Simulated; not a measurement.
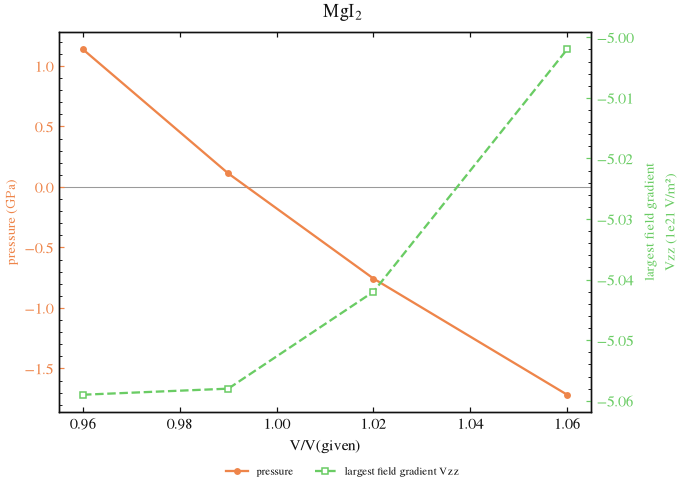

The figure shows the pressure and largest field gradient Vzz against V/V(given) for MgI₂, space group P-3m1 (No. 164).

The given structure:
```yaml
crystal:
  lattice:
    - [4.15370, 0.00000, 0.00000]
    - [-2.07690, 3.59720, 0.00000]
    - [0.00000, 0.00000, 6.86200]
  atoms:
    - { symbol: Mg, position: [0.00000, 0.00000, 0.00000] }
    - { symbol: I, position: [0.33333, 0.66667, 0.75763] }
    - { symbol: I, position: [0.66667, 0.33333, 0.24237] }
```

Calculation: periodic Kohn-Sham DFT of a crystal at fixed atoms, scaled to the stated factor times the given cell; pressure positive in compression. Level: PBEsol.

- method: all-electron PAW
- relativity: scalar
- k mesh: 7×7×4
- occupations: Fermi–Dirac
- smearing width: 0.03 eV
- nucleus: Gaussian

V(given) is 34.18 Å³/atom.

Question: Read off the course of the pressure.

Answer: It falls from 1.137 GPa at V/V(given) 0.96 to −1.717 GPa at 1.06, and changes sign near 0.99.

Question: How does the largest field gradient Vzz vary with V/V(given)?

Answer: It rises from −5.059 1e21 V/m² at V/V(given) 0.96 to −5.002 1e21 V/m² at 1.06.

Keep in mind: field gradient without spin-orbit coupling on heavy atoms; no spin-orbit coupling on heavy atoms; the atomic fractions, and in a volume scan the shape, are frozen while scaling, which makes layered, chain and framework solids too stiff.

The computed values:

```csv
V/V(given),pressure (GPa),largest field gradient Vzz (1e21 V/m²)
0.96,1.137,-5.059
0.99,0.112,-5.058
1.02,-0.757,-5.042
1.06,-1.717,-5.002
```

Run times: 4 timed runs behind this (inputs of 3 atoms) took 5.6 to 11 s of wall time each, on one thread of Arm Neoverse V2. Launch command: `dft run input.yaml --threads 1 --pin off --max-ram 4096MiB --backend cpu --events-out ev --progress --plain --runs-dir out`. The hosts were shared, and the program was a development build.
